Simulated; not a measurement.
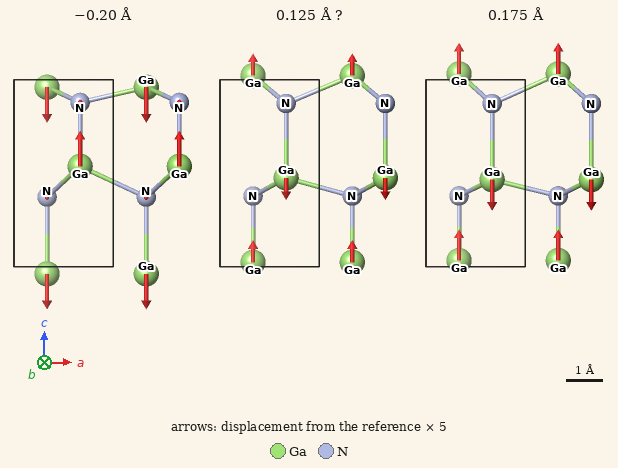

Energy scan for crystalline GaN (P6_3mc), in which a normal mode at the zone centre is frozen in with the cell fixed, the amplitude being the largest displacement of an atom. Style: ball-and-stick. Shown: the cell of the calculation, repeated 2 × 2 × 1 with one cell outlined, along the b axis. Red arrows: displacements from the reference.

Method: DFT PBE, scalar-relativistic, plane waves, PAW. Settings: plane-wave cutoff 420 eV; k-point mesh 12 × 12 × 6; occupations gaussian; smearing width 0.05 eV; no spin polarisation. Energies (free energies at the smearing named) are counted from the relaxed crystal.

```
largest displacement (Å)  energy change (meV/cell)
                  −0.200                      1053
                  −0.100                       262
                   0.000                         0
                   0.025                        16
                   0.050                        65
                   0.075                       147
                   0.125                         ?
                   0.150                       591
                   0.175                       805
```

### Estimate the missing energy from the other rows, and compare with the calculation.

A straight line between the two neighbours gives 443 meV/cell. A cubic through the four nearest rows (0.050, 0.075, 0.150, 0.175) gives, with Lagrange weights, (−0.2000)(65) + (0.5000)(147) + (1.0000)(591) + (−0.3000)(805) = 410 meV/cell. The calculation gives 410 meV/cell, so the cubic is right to the digits shown and the straight line 33 meV/cell too high, as the curve bends upwards here.

The whole profile:

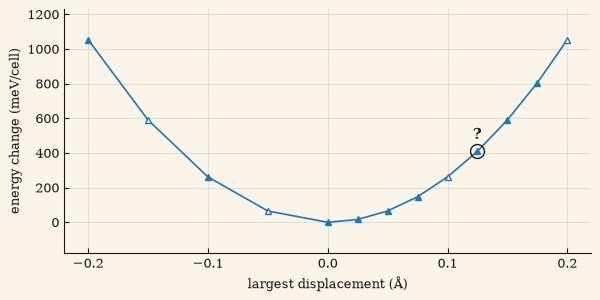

Wall time of the runs, where recorded: PBE single point (9 runs, 4 atoms), 1.5 to 2.7 s each; PBE phonon run, 42 s. They ran on 2 threads of AMD EPYC 9R45 (Zen 5) or Arm Neoverse V2. Launch command: `dft run input.yaml --threads 2 --pin off --max-ram 5120MiB --backend cpu --events-out ev --progress --plain --runs-dir out`. The times give a sense of scale, and aren't a controlled comparison. The hosts were shared, and the program was a development build.
